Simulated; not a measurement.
# Os (Fm-3m): notebook, part 2 of 2

**4. Projected density of states, LDA, spin-orbit coupling, no magnetisation (cell strained at random at fixed volume)**

Input file input.yaml:

```yaml
crystal:
  lattice:
    - [-0.003923, 1.947885, 1.933498]
    - [1.95897, -0.045399, 1.974974]
    - [1.896969, 1.927359, 0.016603]
  atoms:
    - { symbol: Os, position: [-0.005642, 0.052644, -0.028061] }
hamiltonian:
  xc: lda
  pseudopotentials: { kind: paw_fr }
magnetization:
  noncollinear: true
  spin_orbit: true
kpoints:
  mp_grid: { grid: [9, 9, 9] }
scf:
  occupations: { method: methfessel_paxton, width: 0.01 }
  n_extra_bands: 6
output:
  forces: true
  stress: true
  eigenvalues: true
  dos: { projected: true, de: 0.05, nscf_kmesh: { grid: [14, 14, 14] } }
  write_density: true
  write_potential: true
  elf: true
  volumetric_format: npy
```

Potentials or basis: built-in PAW.

Launch:

```sh
> dft run input.yaml --threads 1 --pin off --max-ram 2560MiB --backend cpu --events-out ev --progress --plain --runs-dir out
```

Log:

```text
Warning: RAYON_NUM_THREADS=1 ignored (pool sized by the plan → 1); use --threads N
scf.n_extra_bands = 6 over 16 filled bands (N_el = 16.0): the run solves 22 bands
Engine: dft, aarch64-unknown-linux-gnu
Pseudopotentials: kind: paw_fr
Pseudopotential: Os, paw_fr, valence charge 16, recommended cutoff 420 eV (normal), Os.paw#standard-fr
Functional definition: SPW92
  exchange = slater_x
  correlation = pw_c
non-collinear run that drives no moment, with spin-orbit: no starting moment large enough to seed its density (crystal.atoms[].spin), no starting occupations that ask for one, no magnetisation constraint and no magnetic field, so the semilocal B_xc is pinned to zero
Crystal: 1 atoms, lattice volume = 14.716 Å³
[... 45 lines left out ...]
  E_aug_tail   = -0.000080  (compensation charges beyond the density's cutoff)
  E_ewald      = -2171.873507
  E_core_change = 0.371798  (= ΣΔE_core)
  E_smearing   = -0.000017  (= −TS)
  E_closure    = 0.000000  (closes the sum)
  Σ components = -11146.389623   (vs F -11146.389623, Δ=0.00e0)
--- Forces (eV/Å), atoms counted from 1 ---
  atom   1  Os     0.00000000     0.00000000     0.00000000
  max |Σ_I F_I| component: 0.00e0 eV/Å
--- Stress (GPa, compression-positive) ---
      -21.580911       9.664411      -8.746381
        9.664411     -26.722015       3.615771
       -8.746382       3.615771     -24.501120
  P = ⅓ Tr σ = -24.2680 GPa (-242.680 kbar)
--- Band table (eV; the first three rows and the last of 365) ---
  k-point 0: bands = ["-62.2026", "-62.2026", "-30.3933", "-30.3933", "-17.8557", "-17.8557", "-17.7833", "-17.7833", "13.6471", "13.6471", "20.6568", "20.6568", "21.0330", "21.0330", "21.7902", "21.7902", "24.1030", "24.1030", "24.3612", "24.3612", "37.4773", "37.4773"]
  k-point 1: bands = ["-62.1920", "-62.1920", "-30.4220", "-30.4220", "-17.9168", "-17.9168", "-17.8526", "-17.8526", "14.2099", "14.2099", "20.7940", "20.7940", "21.0804", "21.0804", "21.7911", "21.7911", "23.9210", "23.9210", "24.1388", "24.1388", "38.4761", "38.4761"]
  k-point 2: bands = ["-62.1649", "-62.1649", "-30.4950", "-30.4950", "-18.1751", "-18.1751", "-17.9157", "-17.9157", "15.6001", "15.6001", "20.5962", "20.5962", "21.1821", "21.1821", "22.1697", "22.1697", "23.7914", "23.7914", "24.2478", "24.2478", "38.1994", "38.1994"]
  k-point 364: bands = ["-62.1149", "-62.1149", "-30.6339", "-30.6339", "-18.6356", "-18.6356", "-18.0446", "-18.0446", "17.2218", "17.2218", "20.5148", "20.5148", "21.5210", "21.5210", "22.6992", "22.6992", "26.0107", "26.0107", "27.9472", "27.9472", "32.3516", "32.3516"]
```

rho_z.tsv:

```text
# z_ang	rho[e/angstrom^3]	m_x[e/angstrom^3]	m_y[e/angstrom^3]	m_z[e/angstrom^3]	m_norm[e/angstrom^3]
# format = dft-planar-average/11
# lattice	-0.003923000	1.947885000	1.933498000
# lattice	1.958970000	-0.045399000	1.974974000
# lattice	1.896969000	1.927359000	0.016603000
# sites	1
# site	76	0.049919303	-0.067463573	0.092595839
0.000000	1.944039e0	0.000000e0	0.000000e0	0.000000e0	0.000000e0
0.135217	1.852652e0	0.000000e0	0.000000e0	0.000000e0	0.000000e0
0.270434	1.672490e0	0.000000e0	0.000000e0	0.000000e0	0.000000e0
0.405652	1.415963e0	0.000000e0	0.000000e0	0.000000e0	0.000000e0
0.540869	1.122749e0	0.000000e0	0.000000e0	0.000000e0	0.000000e0
0.676086	8.464869e-1	0.000000e0	0.000000e0	0.000000e0	0.000000e0
0.811303	6.302684e-1	0.000000e0	0.000000e0	0.000000e0	0.000000e0
0.946521	4.906070e-1	0.000000e0	0.000000e0	0.000000e0	0.000000e0
1.081738	4.157895e-1	0.000000e0	0.000000e0	0.000000e0	0.000000e0
1.216955	3.847480e-1	0.000000e0	0.000000e0	0.000000e0	0.000000e0
1.352172	3.866858e-1	0.000000e0	0.000000e0	0.000000e0	0.000000e0
1.487390	4.222313e-1	0.000000e0	0.000000e0	0.000000e0	0.000000e0
1.622607	5.037904e-1	0.000000e0	0.000000e0	0.000000e0	0.000000e0
1.757824	6.526630e-1	0.000000e0	0.000000e0	0.000000e0	0.000000e0
1.893041	8.777449e-1	0.000000e0	0.000000e0	0.000000e0	0.000000e0
2.028258	1.158806e0	0.000000e0	0.000000e0	0.000000e0	0.000000e0
2.163476	1.450374e0	0.000000e0	0.000000e0	0.000000e0	0.000000e0
2.298693	1.699153e0	0.000000e0	0.000000e0	0.000000e0	0.000000e0
2.433910	1.868614e0	0.000000e0	0.000000e0	0.000000e0	0.000000e0
2.569127	1.949234e0	0.000000e0	0.000000e0	0.000000e0	0.000000e0
```

Wall time 74 s (1 thread of Arm Neoverse V2, shared host); peak memory 0.67 GiB.

Results:

```yaml
Free_energy: -11146.3896 eV
Pressure: -24.3 GPa
Band_gap_on_the_k_mesh: none (metal or under the smearing width)
Density_of_states_at_the_Fermi_level: 0.76 states/eV per cell
```

States per cell in windows of 1 eV (zero at the Fermi level; states under -8 eV left out):
| from (eV) | total | Os 5d j=2.5 | Os 5d j=1.5 | Os 6s j=0.5 |
| --- | --- | --- | --- | --- |
| -8.0 | 0.27 | 0.06 | 0.04 | 0.17 |
| -7.0 | 0.94 | 0.39 | 0.29 | 0.24 |
| -6.0 | 1.05 | 0.52 | 0.42 | 0.09 |
| -5.0 | 1.00 | 0.49 | 0.45 | 0.03 |
| -4.0 | 1.33 | 0.52 | 0.69 | 0.08 |
| -3.0 | 1.11 | 0.43 | 0.55 | 0.08 |
| -2.0 | 1.06 | 0.72 | 0.23 | 0.05 |
| -1.0 | 1.04 | 0.67 | 0.30 | 0.03 |
| 0.0 | 0.79 | 0.51 | 0.24 | 0.03 |
| 1.0 | 1.01 | 0.64 | 0.33 | 0.03 |
| 2.0 | 0.92 | 0.58 | 0.27 | 0.05 |
| 3.0 | 0.31 | 0.15 | 0.05 | 0.07 |
| 4.0 | 0.31 | 0.10 | 0.04 | 0.10 |
| 5.0 | 0.30 | 0.06 | 0.02 | 0.11 |
| 6.0 | 0.27 | 0.03 | 0.01 | 0.12 |
| 7.0 | 0.18 | 0.02 | 0.01 | 0.09 |

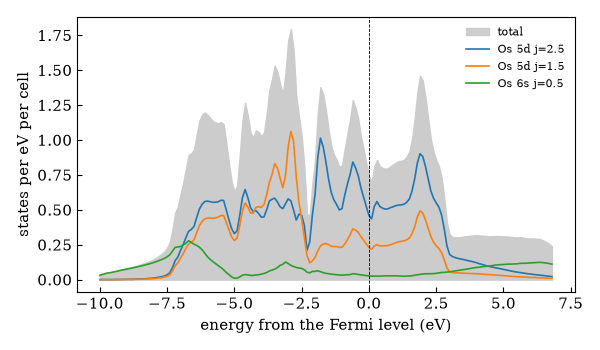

Density of states, up to where the computed bands end.

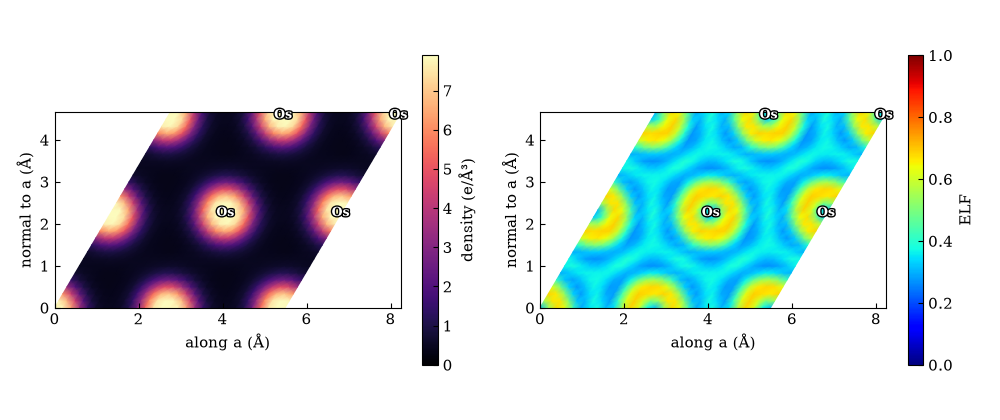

Density (left) and ELF (right) in the ac plane at y = 0.053 (fractional), which holds Os. Only atoms in the plane are labelled. Both are smooth PAW fields of the valence electrons: close to the nuclei they are not physical.

**5. Density of states, r2SCAN+rVV10, spin-orbit coupling, no magnetisation**

Input file input.yaml:

```yaml
crystal:
  lattice:
    - [0.0, 1.945, 1.945]
    - [1.945, 0.0, 1.945]
    - [1.945, 1.945, 0.0]
  atoms:
    - { symbol: Os, position: [0.0, 0.0, 0.0] }
hamiltonian:
  xc: r2scan
  pseudopotentials: { kind: nc_fr }
  dispersion: rvv10
magnetization:
  noncollinear: true
  spin_orbit: true
kpoints:
  mp_grid: { grid: [12, 12, 12] }
scf:
  occupations: { method: cold, width: 0.05 }
  n_extra_bands: 6
output:
  forces: true
  stress: true
  eigenvalues: true
  dos: { projected: false, de: 0.05, nscf_kmesh: { grid: [18, 18, 18] } }
```

Potentials or basis: PseudoDojo standard (PBE files).

Launch:

```sh
> dft run input.yaml --threads 1 --pin off --max-ram 2560MiB --backend cpu --events-out ev --progress --plain --runs-dir out
```

Log:

```text
Warning: hamiltonian.xc reads the kinetic-energy density τ on the library's norm-conserving files, and those of Os were made for PBE
Warning: RAYON_NUM_THREADS=1 ignored (pool sized by the plan → 1); use --threads N
scf.n_extra_bands = 6 over 16 filled bands (N_el = 16.0): the run solves 22 bands
[... 2 set-up lines as earlier in the session ...]
Pseudopotential: Os, nc_fr, valence charge 16, recommended cutoff 1006.821291 eV (normal), Os.nc_fr.paw (PseudoDojo's, or run here from an input of PseudoDojo's: the run reads no file of this project's for it)
Functional definition: r2SCAN+rVV10
  parameter k0 = 0.174
  parameter k1 = 0.065
  parameter a1 = 4.9479
  exchange = r2scan_x(k0 = k0, k1 = k1, a1 = a1)
  correlation = r2scan_c + rvv10(11.95, 0.0093)
non-collinear run that drives no moment, with spin-orbit: no starting moment large enough to seed its density (crystal.atoms[].spin), no starting occupations that ask for one, no magnetisation constraint and no magnetic field, so the semilocal B_xc is pinned to zero
Crystal: 1 atoms, lattice volume = 14.716 Å³
Basis set: ecut = 1006.821291 eV, 1067 PW (Γ), exchange–correlation on 120×120×120 points (64 copies of the dense FFT grid, shifted against one another)
Bands: 22, of which v1, the nominal top of the filled ones, is band 16 counted from 1 (15 counted from 0)
[... 1 set-up line as earlier in the session ...]
Magnetic group: BNS 225.117 (UNI 1619), of the structure as read, at distance tolerance 2.5e-5 Å
k-points: 72 of 1728
Projection manifold: j_resolved (fully-relativistic pseudo-atomic orbitals)
[... 3 set-up lines as earlier in the session ...]
Functional: x = r2scan, c = r2scan + rvv10(b = 11.95, C = 0.0093); τ floored in thin density (d = 2e-4 eV/Å³)
iter 1 solved again at ethr=1.04e-3 eV; its pass at ethr=3.10e-3 eV (dr2=1.66e-1 eV) is discarded
SCF iter   1: F=—  HF=-2799.788985 eV  |F-HF|=—  |Δ(HF+E_count)|=         —  Δρ=4.33e-2  dr2=1.69e-1  dr2_τ=6.95e-3  dr2_m=0.00e0 (ungated)  ethr=1.04e-3  |M|=0.00e0 ∫|m|=0.00e0 μB  |m|>n=0.0e0 m-floor=0.0e0 τ_xc=0.0e0  β_m=0.30  ⟨swp⟩=1.1  Hψ=6350  notcnv=0
preconditioner: auto → none  [insulator: Δε(μ)=0.066 eV  Ē_g=9.614 eV  σ=0.050 eV  W_gap=0.83  n_scr=0 (ndim 8)  ℏωp=27.4 eV  f_vac=0.000  D(μ)=0.65/eV (n_scr^D=8)  ε∞_Penn≈9.1]
SCF iter   2: F=—  HF=-2799.784523 eV  |F-HF|=—  |Δ(HF+E_count)|=   4.46e-3  S|Δr|=    0.00e0  Δρ=2.67e-2  dr2=4.92e-2  dr2_τ=3.85e-3  dr2_m=0.00e0 (ungated)  ethr=1.04e-3  |M|=0.00e0 ∫|m|=0.00e0 μB  |m|>n=0.0e0 m-floor=0.0e0 τ_xc=0.0e0  β_m=0.47  ⟨swp⟩=2.5  Hψ=1286  notcnv=0
SCF iter   3: F=—  HF=-2799.790356 eV  |F-HF|=—  |Δ(HF+E_count)|=   5.83e-3  S|Δr|=    0.00e0  Δρ=7.53e-3  dr2=2.77e-3  dr2_τ=2.70e-4  dr2_m=0.00e0 (ungated)  ethr=3.08e-4  |M|=0.00e0 ∫|m|=0.00e0 μB  |m|>n=0.0e0 m-floor=0.0e0 τ_xc=0.0e0  β_m=0.60  ⟨swp⟩=2.6  Hψ=1412  notcnv=0
SCF iter   4: F=—  HF=-2799.791732 eV  |F-HF|=—  |Δ(HF+E_count)|=   1.38e-3  S|Δr|=    0.00e0  Δρ=8.99e-4  dr2=5.80e-5  dr2_τ=6.96e-6  dr2_m=0.00e0 (ungated)  ethr=1.73e-5  |M|=0.00e0 ∫|m|=0.00e0 μB  |m|>n=0.0e0 m-floor=0.0e0 τ_xc=0.0e0  β_m=0.67  ⟨swp⟩=2.5  Hψ=1552  notcnv=0
SCF iter   5: F=—  HF=-2799.791734 eV  |F-HF|=—  |Δ(HF+E_count)|=   1.42e-6  S|Δr|=    0.00e0  Δρ=1.81e-4  dr2=1.13e-6  dr2_τ=2.09e-7  dr2_m=0.00e0 (ungated)  ethr=3.63e-7  |M|=0.00e0 ∫|m|=0.00e0 μB  |m|>n=0.0e0 m-floor=0.0e0 τ_xc=0.0e0  β_m=0.82  ⟨swp⟩=2.8  Hψ=1521  notcnv=0
SCF iter   6: F=-2799.791737 eV  HF=-2799.791737 eV  |F-HF|=3.63e-8  |Δ(HF+E_count)|=   3.12e-6  S|Δr|=    0.00e0  Δρ=1.49e-5  dr2=1.63e-8  dr2_τ=1.15e-9  dr2_m=0.00e0 (ungated)  ethr=6.25e-10  |M|=0.00e0 ∫|m|=0.00e0 μB  |m|>n=0.0e0 m-floor=0.0e0 τ_xc=0.0e0  ⟨swp⟩=8.8  Hψ=4769  notcnv=0
SCF 1 converged in 6 iterations: F = -2799.791737 eV  dr2 = 1.63e-8
NSCF: frozen V_eff on 195 k-points
SCF converged after 6 iterations
Stability not checked: this state was not tested for a lower state beside it, because cold or Methfessel-Paxton smearing, or corrected tetrahedra, fill the levels in a way that the test cannot read (fill_not_monotonic; see scf.lower_state_search)
Magnetization: |M| = 0.0000 μB,  M = (+0.0000, +0.0000, +0.0000) μB
Absolute magnetization: 0.0000 μB (∫|m|)
  site 0: m = (+0.0000, +0.0000, +0.0000) μB, |m| = 0.0000 μB  (R = 1.13 Å)
Free energy (F): -2799.791737 eV
Harris-Foulkes:  -2799.791737 eV  (|F-HF|=3.63e-8)
Internal energy: -2799.791580 eV  (E = F + TS)
E sigma→0 (E₀):  -2799.791685 eV
Entropy (-TS):   -0.000156 eV (-0.156 meV/atom)
Fermi energy:    24.339017 eV
--- Per-component energies (eV) ---
  E_band       = -107.202491
  E_kinetic    = 766.107670
  E_local      = -1267.360110  (includes V_loc(G=0)·N_el)
  E_nonlocal   = 152.597023
  E_hartree    = 326.929487
  E_xc         = -605.672407
  E_vxc        = -434.991164  (∫ρ·V_xc dr)
  E_vtau       = 22.586730  (kinetic-family band-sum trace: ∫τ·v_τ [+ j·A + Jᵃ·Aᵃ] dr)
  E_ewald      = -2172.393244
  E_smearing   = -0.000156  (= −TS)
  E_closure    = -0.000000  (closes the sum)
  Σ components = -2799.791737   (vs F -2799.791737, Δ=0.00e0)
--- Forces (eV/Å), atoms counted from 1 ---
  atom   1  Os    -0.00000000     0.00000000     0.00000000
  max |Σ_I F_I| component: 2.10e-30 eV/Å
--- Stress (GPa, compression-positive) ---
      -21.372044      -0.000000      -0.000000
       -0.000000     -21.372044       0.000000
       -0.000000       0.000000     -21.372044
  P = ⅓ Tr σ = -21.3720 GPa (-213.720 kbar)
--- Band table (eV; the first three rows and the last of 72) ---
  k-point 0: bands = ["-64.3353", "-64.3353", "-31.5824", "-31.5824", "-19.0056", "-19.0056", "-19.0056", "-19.0056", "13.2988", "13.2988", "21.0608", "21.0608", "21.0608", "21.0608", "21.7896", "21.7896", "24.4004", "24.4004", "24.4004", "24.4004", "38.2807", "38.2807"]
  k-point 1: bands = ["-64.3293", "-64.3293", "-31.5987", "-31.5987", "-19.0671", "-19.0671", "-19.0167", "-19.0167", "13.6209", "13.6209", "20.9723", "20.9723", "21.1634", "21.1634", "21.8572", "21.8572", "24.2629", "24.2629", "24.3474", "24.3474", "38.8577", "38.8577"]
  k-point 2: bands = ["-64.3132", "-64.3132", "-31.6431", "-31.6431", "-19.2321", "-19.2321", "-19.0471", "-19.0471", "14.5039", "14.5039", "20.6700", "20.6700", "21.3471", "21.3471", "22.1508", "22.1508", "24.0324", "24.0324", "24.3621", "24.3621", "40.0178", "40.0178"]
  k-point 71: bands = ["-64.2172", "-64.2172", "-31.8986", "-31.8986", "-19.8030", "-19.8030", "-19.5757", "-19.5757", "18.5838", "18.5838", "20.0548", "20.0548", "20.1142", "20.1142", "23.5205", "23.5205", "27.2944", "27.2944", "33.4989", "33.4989", "33.5271", "33.5271"]
```

Run time: 50 s. Hardware: 1 thread of Arm Neoverse V2, shared host; peak memory 0.49 GiB.

What came out:

* Free energy: -2799.7917 eV
* Band gap on the k mesh: none (metal or under the smearing width)
* Density of states at the Fermi level: 0.70 states/eV per cell

Levels at points of the mesh, in eV from the Fermi level:
| k point | band 13 | band 14 | band 15 | band 16 | band 17 | band 18 | band 19 | band 20 |
| --- | --- | --- | --- | --- | --- | --- | --- | --- |
| (0.00, 0.00, 0.00) | -3.28 | -3.28 | -2.55 | -2.55 | 0.06 | 0.06 | 0.06 | 0.06 |
| (0.00, 0.00, -0.50) | -2.77 | -2.77 | -0.50 | -0.50 | 2.03 | 2.03 | 2.56 | 2.56 |
| (0.00, -0.50, -0.50) | 1.88 | 1.88 | 2.09 | 2.09 | 2.62 | 2.62 | 3.43 | 3.43 |

States per cell in windows of 1 eV (zero at the Fermi level; states under -8 eV left out):
```tsv
from (eV)	total
-8.0	0.47
-7.0	1.02
-6.0	0.87
-5.0	1.03
-4.0	1.37
-3.0	1.03
-2.0	0.97
-1.0	1.00
0.0	0.77
1.0	0.94
2.0	0.96
3.0	0.30
4.0	0.30
5.0	0.29
6.0	0.26
7.0	0.16
```

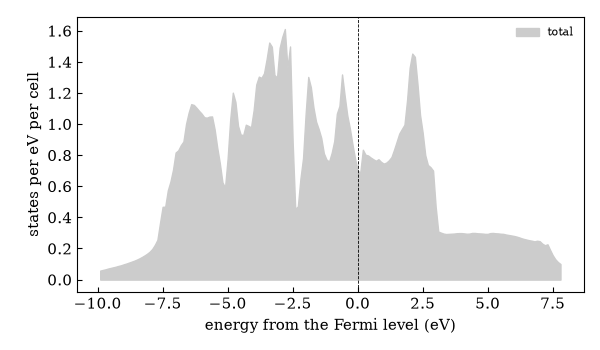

Density of states, up to where the computed bands end.

Caveat: the rVV10 pressure on norm-conserving files is uncertain; the potentials were made for another functional, which shifts forces and pressure.

**6. The runs side by side**

| task | level | potentials or basis | cell | k mesh | cutoff (eV) | smearing | gap on the mesh (eV) |
| --- | --- | --- | --- | --- | --- | --- | --- |
| Wannier functions | PBEsol+D4 | PseudoDojo stringent (PBEsol files) | as given | 12 × 12 × 12 | 1007 | gaussian 0.1 eV | none |
| projected density of states | LDA | built-in PAW | cell strained at random at fixed volume | 9 × 9 × 9 | 420 | methfessel-paxton 0.01 eV | none |
| density of states | r2SCAN+rVV10 | PseudoDojo standard (PBE files) | as given | 12 × 12 × 12 | 1007 | cold 0.05 eV | none |

Alike in all rows: spin SOC, no magnetisation.

Caveats: some levels weren't fully converged (some runs); the rVV10 pressure on norm-conserving files is uncertain (some runs); the potentials were made for another functional, which shifts forces and pressure (some runs).

Total energies depend on the potentials used, so only differences within one code and one set of settings carry meaning.
